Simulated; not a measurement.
# Geometry relaxation, with input and output: C15N (part 2 of 2)

The same run, continued: C15N (defect cell, 16 atoms in the cell); DFT, PBE, plane waves, PAW, no spin polarisation; cutoff 420 eV, 6×5×4 k-mesh, Gaussian smearing of 0.1 eV. The structure derives from a Materials Project entry. Some settings of this run were made unusual or wrong on purpose.

Geometry of the input (Å; fractional positions):
```
-2.4665  -4.2722  0.0000
4.9331  0.0000  0.0000
0.0000  0.0000  8.4654
N  0.5000  0.0000  0.2500
C  0.5000  0.5000  0.2500
C  0.0000  0.0000  0.2500
C  0.0000  0.5000  0.2500
C  0.5000  0.0000  0.7500
C  0.5000  0.5000  0.7500
C  0.0000  0.0000  0.7500
C  0.0000  0.5000  0.7500
C  0.1667  0.8333  0.2500
C  0.1667  0.3333  0.2500
C  0.6667  0.8333  0.2500
C  0.6667  0.3333  0.2500
C  0.3333  0.1667  0.7500
C  0.3333  0.6667  0.7500
C  0.8333  0.1667  0.7500
C  0.8333  0.6667  0.7500
```

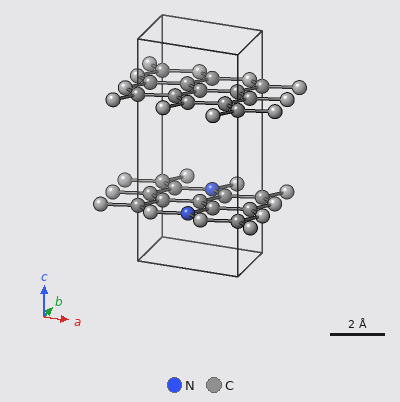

**Figure 1.** The geometry at step 3 of the log (ball-and-stick view of the cell of the calculation, seen slightly off an axis; neighbours outside the cell are drawn fainter).

### Output, continued
```
--- Forces (eV/Å), atoms counted from 1 ---
  atom   1  N     -0.00344211     0.00369824     0.00000000
  atom   2  C     -0.00344513    -0.00509693     0.00000000
  atom   3  C     -0.01079655     0.00504876     0.00000000
  atom   4  C      0.00148986     0.00397586     0.00000000
  atom   5  C     -0.00001628     0.00011944     0.00000000
  atom   6  C     -0.00027641     0.00030288     0.00000000
  atom   7  C      0.00002468    -0.00035798     0.00000000
  atom   8  C     -0.00030681    -0.00019871     0.00000000
  atom   9  C      0.00288041    -0.00368513     0.00000000
  atom  10  C      0.00425757    -0.00347836     0.00000000
  atom  11  C      0.00613421     0.00078459     0.00000000
  atom  12  C      0.00295084    -0.00132921     0.00000000
  atom  13  C      0.00012718     0.00009434     0.00000000
  atom  14  C      0.00016662     0.00023271     0.00000000
  atom  15  C      0.00026472    -0.00007838     0.00000000
  atom  16  C      0.00001733    -0.00009707     0.00000000
  max |Σ_I F_I| component: 6.50e-5 eV/Å
--- Band table (eV; the first three rows and the last of 48) ---
  k-point 0: bands = ["-16.9415", "-14.5605", "-12.4957", "-10.3228", "-10.2849", "-9.3376", "-9.3330", "-9.3225", "-9.3141", "-9.3107", "-9.0903", "-8.2866", "-8.2829", "-8.2820", "-3.6811", "-3.1704", "-3.1183", "-2.6253", "-2.2192", "-1.4710", "-1.4702", "-1.4666", "0.6747", "0.7150", "0.7831", "1.9098", "1.9220", "1.9844", "1.9900", "2.5787", "2.5831", "2.5862", "5.2995", "6.0119", "6.0562", "6.6365", "6.6431", "6.6437", "7.7420", "9.3179", "11.1267", "11.1992", "11.2928", "12.1219", "12.2237", "12.3185", "12.3212", "12.3221", "13.2728"]
  k-point 1: bands = ["-16.9415", "-14.5606", "-12.4958", "-10.3229", "-10.2849", "-9.3346", "-9.3298", "-9.3225", "-9.3172", "-9.3140", "-9.0904", "-8.2866", "-8.2829", "-8.2820", "-3.6589", "-3.1706", "-3.1185", "-2.6562", "-2.2194", "-1.4713", "-1.4704", "-1.4668", "0.6747", "0.7157", "0.7831", "1.9098", "1.9221", "1.9903", "1.9958", "2.5780", "2.5812", "2.5845", "5.3023", "6.0110", "6.0563", "6.6205", "6.6272", "6.6276", "8.0682", "9.3086", "10.3770", "11.1994", "11.2930", "12.1227", "12.2250", "12.3182", "12.3200", "12.3209", "13.2729"]
  k-point 2: bands = ["-16.9415", "-14.5607", "-12.4959", "-10.3228", "-10.2849", "-9.3295", "-9.3229", "-9.3224", "-9.3221", "-9.3211", "-9.0903", "-8.2866", "-8.2829", "-8.2820", "-3.6353", "-3.1707", "-3.1186", "-2.6884", "-2.2196", "-1.4714", "-1.4706", "-1.4670", "0.6751", "0.7156", "0.7835", "1.9103", "1.9225", "1.9955", "2.0011", "2.5765", "2.5785", "2.5821", "5.3048", "6.0099", "6.0560", "6.6041", "6.6104", "6.6119", "8.7620", "9.1245", "9.5454", "11.1999", "11.2935", "12.1241", "12.2269", "12.3180", "12.3188", "12.3199", "13.2737"]
  k-point 47: bands = ["-16.5030", "-13.7305", "-13.3295", "-12.7498", "-12.2190", "-11.0492", "-10.7084", "-9.4369", "-7.8184", "-6.4963", "-6.4024", "-5.9350", "-4.9293", "-4.6694", "-4.5293", "-4.0322", "-3.1648", "-3.1301", "-2.9417", "-2.4677", "-2.0757", "-1.8372", "-1.2907", "-1.2286", "-0.8284", "-0.5567", "-0.5274", "-0.0166", "0.4973", "1.3678", "2.1728", "3.0630", "5.7081", "6.7955", "7.6985", "8.7292", "10.2599", "10.3960", "10.7103", "10.9347", "11.2705", "11.4113", "11.6636", "11.9190", "12.3343", "12.7866", "13.1615", "13.3456", "13.3472"]
--- Relaxed structure (4 steps of the walk, 4 accepted, 0 SCFs on fresh bases) ---
  F+E_penalty+E_count = -4147.03095794 eV   max|allowed force component| = 1.080e-2 eV/Å
  atoms:
    - { symbol: N, position: [0.5007093811751309, -8.16149739074068e-5, 0.25] }
    - { symbol: C, position: [0.49927274520758486, 0.499537473977545, 0.25] }
    - { symbol: C, position: [0.001192103739954447, 0.0014919489574470935, 0.25] }
    - { symbol: C, position: [0.0010397908413218187, 0.4996522958377764, 0.25] }
    - { symbol: C, position: [0.4996851750191004, -0.0004472286408859216, 0.75] }
    - { symbol: C, position: [0.49969105981454515, 0.49955438910154293, 0.75] }
    - { symbol: C, position: [-0.0003175602502140867, -0.0004540963793663864, 0.75] }
    - { symbol: C, position: [-0.00031839423213508795, 0.4995550832274794, 0.75] }
    - { symbol: C, position: [0.16684038021977876, 0.833997493877123, 0.25] }
    - { symbol: C, position: [0.16678535016617266, 0.3342284009610505, 0.25] }
    - { symbol: C, position: [0.6668077608912758, 0.8340984864886767, 0.25] }
    - { symbol: C, position: [0.6669465377413255, 0.3341341919672954, 0.25] }
    - { symbol: C, position: [0.33290494266098153, 0.16619506198773668, 0.75] }
    - { symbol: C, position: [0.33290491667049754, 0.6661601174680496, 0.75] }
    - { symbol: C, position: [0.8329395606600279, 0.16619546529518825, 0.75] }
    - { symbol: C, position: [0.8329162496746514, 0.6661825308472497, 0.75] }
```

### Trajectory as extended XYZ (Å, eV, eV/Å), 4 frames, from step=1 to step=4
```
16
Lattice="-2.4665 -4.2722 0.0000 4.9331 0.0000 0.0000 0.0000 0.0000 8.4654" Properties=species:S:1:pos:R:3:forces:R:3 step=1 energy=-4147.02618
N    -1.2333   -2.1361    2.1164   -0.2135  -0.1032   0.0000
C     1.2333   -2.1361    2.1164   -0.1688   0.3191   0.0000
C     0.0000    0.0000    2.1164    0.1823  -0.2783   0.0000
C     2.4665    0.0000    2.1164   -0.4912  -0.2616   0.0000
C    -1.2333   -2.1361    6.3491   -0.0031  -0.0215   0.0000
C     1.2333   -2.1361    6.3491   -0.0028  -0.0231   0.0000
C     0.0000    0.0000    6.3491   -0.0044  -0.0202   0.0000
C     2.4665    0.0000    6.3491   -0.0016  -0.0203   0.0000
C     3.6998   -0.7120    2.1164    0.1422   0.0852   0.0000
C     1.2333   -0.7120    2.1164    0.1951   0.0844   0.0000
C     2.4665   -2.8481    2.1164    0.1818   0.0974   0.0000
C     0.0000   -2.8481    2.1164    0.1724   0.0568   0.0000
C     0.0000   -1.4241    6.3491    0.0095   0.0250   0.0000
C     2.4665   -1.4241    6.3491   -0.0037   0.0248   0.0000
C    -1.2333   -3.5601    6.3491    0.0029   0.0138   0.0000
C     1.2333   -3.5601    6.3491    0.0030   0.0215   0.0000
16
Lattice="-2.4665 -4.2722 0.0000 4.9331 0.0000 0.0000 0.0000 0.0000 8.4654" Properties=species:S:1:pos:R:3:forces:R:3 step=2 energy=-4147.02976
N    -1.2342   -2.1368    2.1164   -0.1493  -0.0627   0.0000
C     1.2328   -2.1333    2.1164   -0.1072   0.1140   0.0000
C     0.0025   -0.0022    2.1164    0.0327  -0.1251   0.0000
C     2.4638   -0.0018    2.1164   -0.2330  -0.1167   0.0000
C    -1.2336   -2.1360    6.3491   -0.0020  -0.0125   0.0000
C     1.2329   -2.1360    6.3491   -0.0025  -0.0133   0.0000
C    -0.0003    0.0001    6.3491   -0.0029  -0.0127   0.0000
C     2.4662    0.0001    6.3491   -0.0015  -0.0123   0.0000
C     3.7007   -0.7120    2.1164    0.0913   0.0557   0.0000
C     1.2348   -0.7117    2.1164    0.1225   0.0473   0.0000
C     2.4675   -2.8479    2.1164    0.1257   0.0612   0.0000
C     0.0009   -2.8479    2.1164    0.1181   0.0254   0.0000
C    -0.0003   -1.4238    6.3491    0.0050   0.0143   0.0000
C     2.4662   -1.4238    6.3491   -0.0006   0.0145   0.0000
C    -1.2336   -3.5600    6.3491    0.0025   0.0094   0.0000
C     1.2330   -3.5599    6.3491    0.0019   0.0125   0.0000
16
Lattice="-2.4665 -4.2722 0.0000 4.9331 0.0000 0.0000 0.0000 0.0000 8.4654" Properties=species:S:1:pos:R:3:forces:R:3 step=3 energy=-4147.03093
N    -1.2351   -2.1388    2.1164   -0.0266  -0.0029   0.0000
C     1.2330   -2.1325    2.1164   -0.0193  -0.0212   0.0000
C     0.0047   -0.0049    2.1164   -0.0327   0.0084   0.0000
C     2.4622   -0.0043    2.1164    0.0067   0.0163   0.0000
C    -1.2347   -2.1350    6.3491   -0.0007  -0.0009   0.0000
C     1.2318   -2.1350    6.3491   -0.0002  -0.0009   0.0000
C    -0.0015    0.0011    6.3491   -0.0004  -0.0002   0.0000
C     2.4651    0.0011    6.3491   -0.0005  -0.0005   0.0000
C     3.7025   -0.7126    2.1164    0.0188   0.0009   0.0000
C     1.2375   -0.7123    2.1164    0.0043  -0.0013   0.0000
C     2.4696   -2.8485    2.1164    0.0311   0.0032   0.0000
C     0.0031   -2.8489    2.1164    0.0173  -0.0036   0.0000
C    -0.0013   -1.4225    6.3491   -0.0002   0.0001   0.0000
C     2.4650   -1.4225    6.3491    0.0010  -0.0002   0.0000
C    -1.2347   -3.5587    6.3491    0.0001   0.0016   0.0000
C     1.2319   -3.5586    6.3491    0.0007   0.0010   0.0000
16
Lattice="-2.4665 -4.2722 0.0000 4.9331 0.0000 0.0000 0.0000 0.0000 8.4654" Properties=species:S:1:pos:R:3:forces:R:3 step=4 energy=-4147.03096
N    -1.2354   -2.1391    2.1164   -0.0034   0.0037   0.0000
C     1.2328   -2.1330    2.1164   -0.0034  -0.0051   0.0000
C     0.0044   -0.0051    2.1164   -0.0108   0.0050   0.0000
C     2.4623   -0.0044    2.1164    0.0015   0.0040   0.0000
C    -1.2347   -2.1347    6.3491    0.0000   0.0001   0.0000
C     1.2318   -2.1348    6.3491   -0.0003   0.0003   0.0000
C    -0.0015    0.0014    6.3491    0.0000  -0.0004   0.0000
C     2.4651    0.0014    6.3491   -0.0003  -0.0002   0.0000
C     3.7026   -0.7128    2.1164    0.0029  -0.0037   0.0000
C     1.2374   -0.7125    2.1164    0.0043  -0.0035   0.0000
C     2.4700   -2.8487    2.1164    0.0061   0.0008   0.0000
C     0.0033   -2.8493    2.1164    0.0030  -0.0013   0.0000
C    -0.0013   -1.4222    6.3491    0.0001   0.0001   0.0000
C     2.4651   -1.4222    6.3491    0.0002   0.0002   0.0000
C    -1.2346   -3.5585    6.3491    0.0003  -0.0001   0.0000
C     1.2319   -3.5584    6.3491    0.0000  -0.0001   0.0000
```

The run behind this (16 atoms in its input) needed 14 s on 4 threads of Intel Xeon Platinum 8581C (Emerald Rapids), with a peak memory of 0.74 GiB. The command was `dft run input.yaml --threads 4 --pin off --max-ram 8192MiB --backend cpu --events-out ev --progress --plain --runs-dir out`. The host was shared, and the program was a development build.
